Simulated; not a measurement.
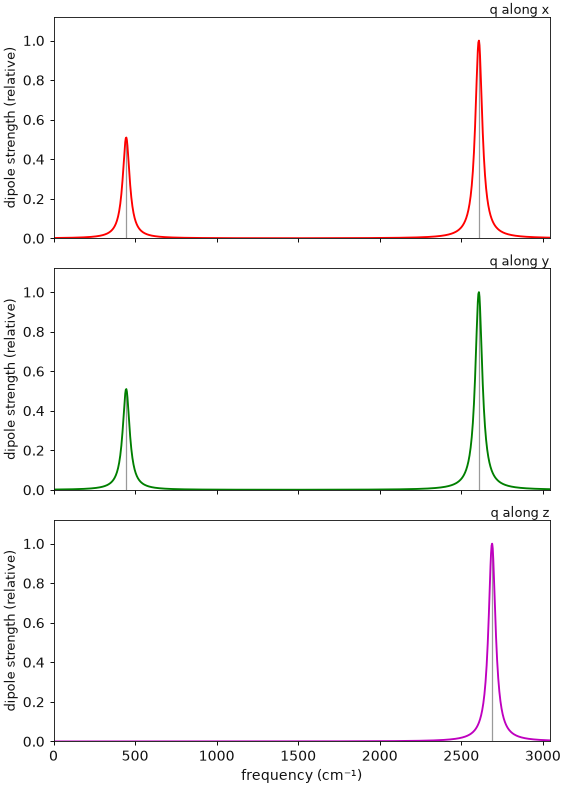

Plotted: polar optical modes, transverse and longitudinal, for each direction of approach to the zone centre for HCl, space group I4mm (No. 107). Lines are broadened by Lorentzians of 52 cm⁻¹ full width; each panel is scaled to its strongest line. Modes with imaginary frequency are left out of the spectrum.

The given structure:
```xyz
2
Lattice="-1.5393 1.5393 2.1849 1.5393 -1.5393 2.1849 1.5393 1.5393 -2.1849" Properties=species:S:1:pos:R:3 pbc="T T T"
H     0.0000    0.0000    2.9907
Cl    0.0000    0.0000    4.2980
```

Computed with an electronic-structure code: optical phonons of an insulator on the approach to the zone centre along x, y and z with the field of polar modes, imaginary frequencies are negative; plane waves with PAW datasets. Level: PBEsol, no spin polarisation.

```json
{"setting": "wave cutoff", "value": "420 eV"}
{"setting": "k mesh", "value": "8×8×8"}
{"setting": "occupations", "value": "fixed"}
{"setting": "pressure", "value": "22 GPa"}
```

Question: Where do the polar lines stronger than 2 % of the strongest lie for each direction?

Answer: Along x the polar lines lie at 445.5, 2607.3 cm⁻¹; along y the polar lines lie at 445.5, 2607.3 cm⁻¹; along z the polar lines lie at 2688.4 cm⁻¹.

Limits of the calculation: coarse k mesh.

The computed values:

| at | frequency (cm⁻¹) | degeneracy | dipole strength ((D/Å)²/amu) |
| --- | --- | --- | --- |
| x | −168.2 | 1 | 9.07 |
| x | 445.5 | 1 | 9.07 |
| x | 2607.3 | 1 | 17.8 |
| y | −168.2 | 1 | 9.07 |
| y | 445.5 | 1 | 9.07 |
| y | 2607.3 | 1 | 17.8 |
| z | −168.2 | 2 | 18.1 |
| z | 2688.4 | 1 | 17.8 |

Time and hardware: the PBEsol phonon run behind this took 25 s of wall time on one thread (processor not recorded). The program was a development build.
